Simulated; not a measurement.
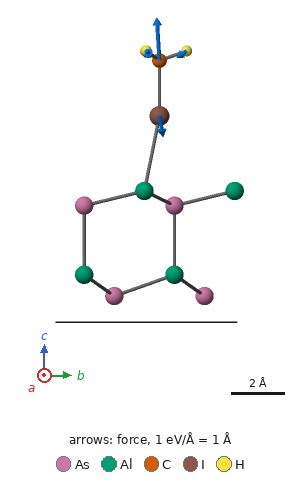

Starting geometry of a slab of composition Al₈As₈H₃CI (cut from the F-43m phase) with the computed forces as blue arrows. Style: ball-and-stick. Shown: the cell of the calculation, outlined in the plane, without the vacuum (origin shifted), along the a axis.

Case: 1 CH3I a cell, upright, over a bridge Al-As site. The slab is the (1 1 1) face of AlAs with CH3I on it. 8 atoms are held fixed.

Computed with an electronic-structure code, DFT PBE+D3(BJ), scalar-relativistic, plane waves, PAW. (plane-wave cutoff 420 eV; k-point mesh 2 × 2 × 1; occupations gaussian; smearing width 0.05 eV; no spin polarisation; dipole correction; atoms relaxed in a fixed cell; force threshold 0.04 eV/Å; at most 100 steps)

### What follows when this structure is relaxed?

It isn't relaxed: the largest force vector, on the C atom, is 1.68 eV/Å. The final displacements have little in common with the starting forces (cosine between the two patterns −0.04). After 39 geometry steps the energy has fallen by 1.896 eV per cell of the calculation. Largest force component: 1.7 eV/Å at the start, 0.031 eV/Å at the end. The largest moves, 4.42 Å, are those of H atoms. Largest moves by element: H 4.42 Å, C 3.86 Å, Al 1.44 Å, I 1.10 Å, As 0.14 Å. The cell doesn't change. Among the contacts that change: Al–I 3.103 → 2.989 Å, Al–As 2.656 → 2.757 Å, Al–As 2.380 → 2.466 Å, Al–As 2.656 → 2.707 Å. Among the angles between lasting bonds that change: Al–I–C 158.1° → 96.6°, Al–As–Al 103.7° → 66.8°, Al–As–Al 103.7° → 67.7°.

Limits of the set-up: the periodic images lie only 8.0 Å apart, so the values are limited by the cell's size.

Cost: the PBE+D3(BJ) relaxation behind this (21 atoms in its input) took 9.8 min of wall time on 4 threads of Arm Neoverse V1, with a peak memory of 3.1 GiB. Command: `dft run input.yaml --threads 4 --pin off --max-ram 10240MiB --backend cpu --events-out ev --progress --plain --runs-dir out`. The host was shared with other jobs. The program was a development build.
